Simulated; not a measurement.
```
Ti Al
1.0
     3.90706    0.00000    0.00000
     0.00000    3.90706    0.00000
     0.00000    0.00000   16.42432
Ti Al
5 11
Direct
  0.50000 0.50000 0.37671
  0.00000 0.00000 0.87922
  0.00000 0.00000 0.11973
  0.50000 0.50000 0.61662
  0.50000 0.50000 0.13373
  0.50000 0.00000 0.00213
  0.00000 0.50000 0.49841
  0.50000 0.00000 0.49841
  0.00000 0.50000 0.00213
  0.00000 0.50000 0.25027
  0.50000 0.00000 0.74905
  0.50000 0.00000 0.25027
  0.00000 0.50000 0.74905
  0.00000 0.00000 0.62436
  0.00000 0.00000 0.37425
  0.50000 0.50000 0.87567
```

Space group P4mm; a cell that goes back to a database of computed crystals (as listed there, or changed since), not necessarily the ambient phase; started from the database_99 prototype, which need not be the ambient phase; computed without spin polarisation.

These are results of DFT r2SCAN, scalar-relativistic, plane waves, PAW, not measurements.

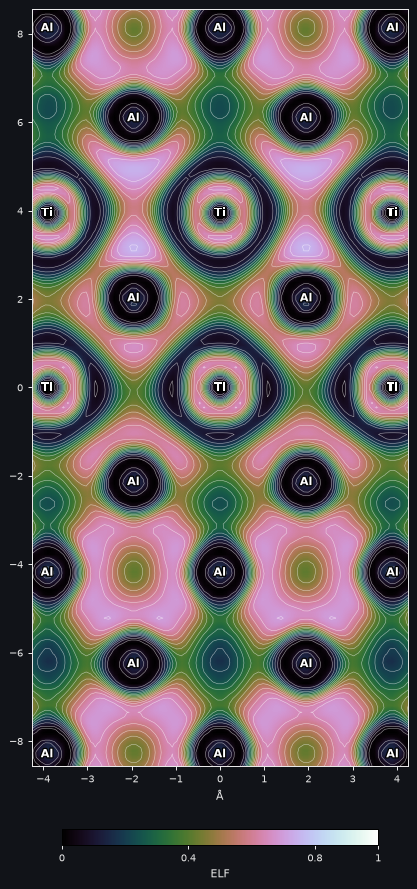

Ti5Al11. Electron localisation function on the (010) plane of the conventional cell.

In a PAW calculation such maps are meaningful between the atoms, not at the nuclei.

What do the fields say about this system?

Answer. The section cuts through Ti and Al sites.
Ti–Al (2.75 Å): the ELF is about 0.30 at the midpoint.
Ti–Al (2.81 Å): the ELF is about 0.35 at the midpoint.
Al–Al (2.85 Å): the ELF peaks at about 0.65 between the atoms.
Ti–Al (2.90 Å): the ELF is about 0.40 at the midpoint.
The features right at Ti lie inside the PAW spheres, where the map follows smoothed inner orbitals and isn't to be read closely.

Does the calculation make it a metal, or give it a gap?

Answer. It is gapless in this calculation (a metal or semimetal).

Cost: the r2SCAN cell relaxation behind this (16 atoms in its input) took 1.8 min on 4 threads of Intel Xeon 6975P-C (Granite Rapids), with a peak memory of 1.7 GiB. Launch command: `dft run input.yaml --threads 4 --pin off --max-ram 10240MiB --backend cpu --events-out ev --progress --plain --runs-dir out`. The host was shared, and the program was a development build.
